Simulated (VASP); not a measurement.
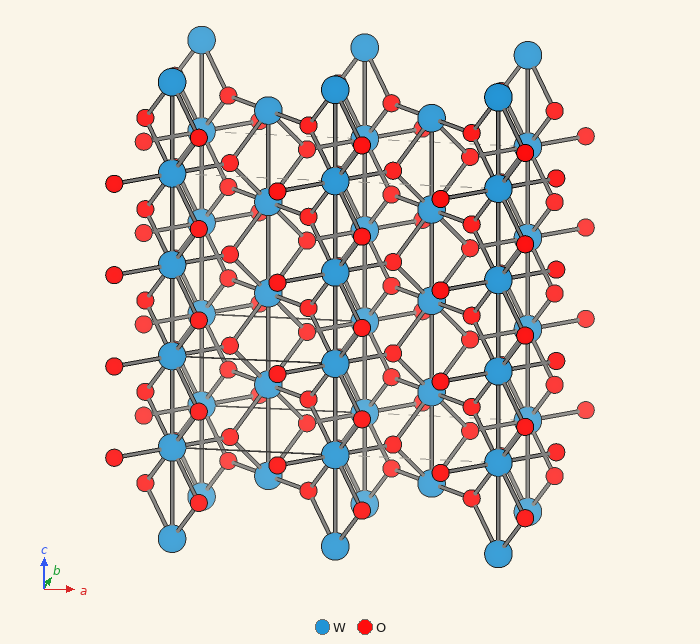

WO₂ (space group P4_2/mnm, No. 136): an entry of the Crystallography Open Database, as set up for an electronic-structure calculation.

Bonds are taken as O–W below 2.3 Å and W–W below 3.1 Å. Atoms with one bond or none are removed and atoms with two bonds are replaced by edges, until no such atom is left.

**What kind of net remains, and which atoms are its nodes?**

A binodal (3,8)-connected, three-periodic net: O is a 3-connected node; W is an 8-connected node, in the ratio 2:1.

**Is the net interpenetrated?**

It is a single net, without interpenetration.

**How many nodes does the smallest cycle have?**

Three.

**Give the point symbol of each node (shortest cycle at each angle).**

O: 3.5^2; W: 3^4.4^2.5^6.6^12.7^3.8.

The PBE single point behind this (6 atoms in its input) needed 2.9 min of wall time on one MPI rank of AMD EPYC 7R43 (Zen 3). The command was `mpirun -np 1 vasp_std > vasp.out`. The host was shared, so the time is rough.
